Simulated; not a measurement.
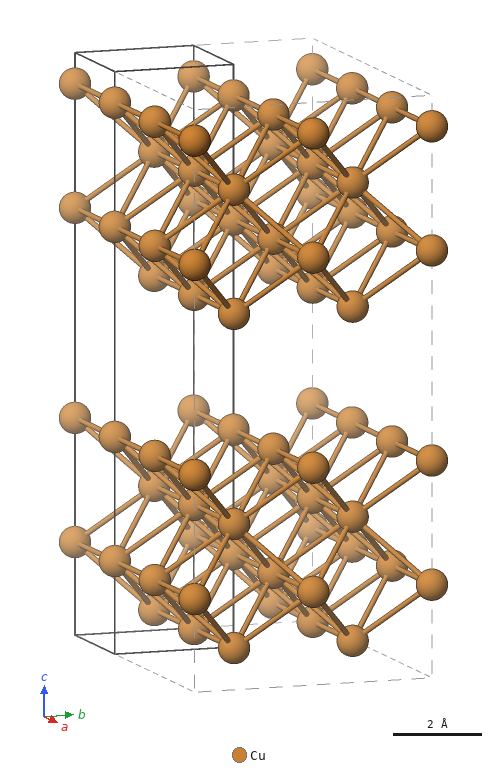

This ball-and-stick model is shown slightly off an axis. 3×2×1 cells are drawn; the solid outline is the conventional unit cell. Cell: a = 2.720 Å, b = 2.890 Å, c = 13.561 Å, α = 90.00°, β = 90.00°, γ = 90.00°.

The element is copper. Space group Pmmn (No. 59), lattice primitive orthorhombic. The cell holds eight atoms. Neighbours within bonding distance: Cu 6 to 10 (mean 9.0). Some metal-metal contacts may not be counted.

The model was built from a structure listed in the Materials Project. The crystal was then opened or pressed together across a cut. It was run through an electronic-structure code as a DFT input.

Cost: the PBEsol single point behind this needed 2.5 min (wall time) on 2 threads of Intel Xeon Platinum 8259CL (Skylake/Cascade Lake). Shared host; development build.
